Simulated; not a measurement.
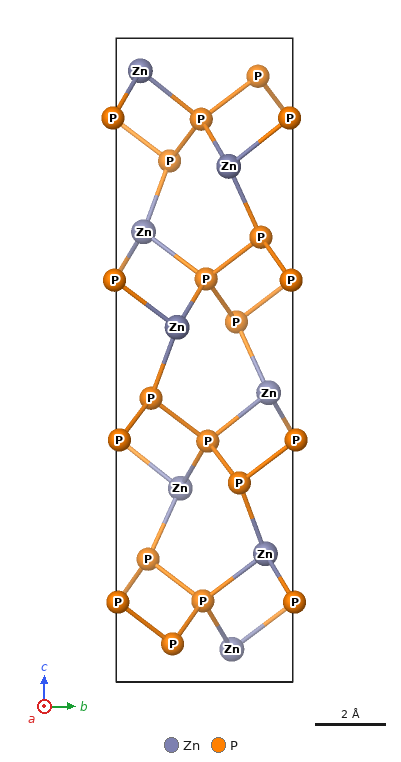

Ball-and-stick model, viewed along the a axis. The box is the conventional unit cell; atoms on or close to its faces, edges and corners are drawn wherever they repeat.

Cell dimensions are a = 5.05 Å, b = 5.05 Å, c = 18.42 Å, α = 90.00°, β = 90.00°, γ = 90.00°.

The composition is ZnP₂.

### Which atoms are bonded to P?

Each P has two Zn and two P in a distorted tetrahedral arrangement (about 2.3 to 2.4 Å to Zn, 2.2 Å to P).

### What kind of network do the bonds form?

The bonds build a three-dimensional framework.

The model was built from a structure listed in the Materials Project. Earlier steps of the study may have refined or changed the cell and positions. It was run through an electronic-structure code as a DFT input.

Run time: the PBE+D3(BJ) single point behind this (24 atoms in its input) needed 7.6 s (wall time) on 4 threads of Arm Neoverse V2, with a peak memory of 1.2 GiB. The host was shared, and the program was a development build.
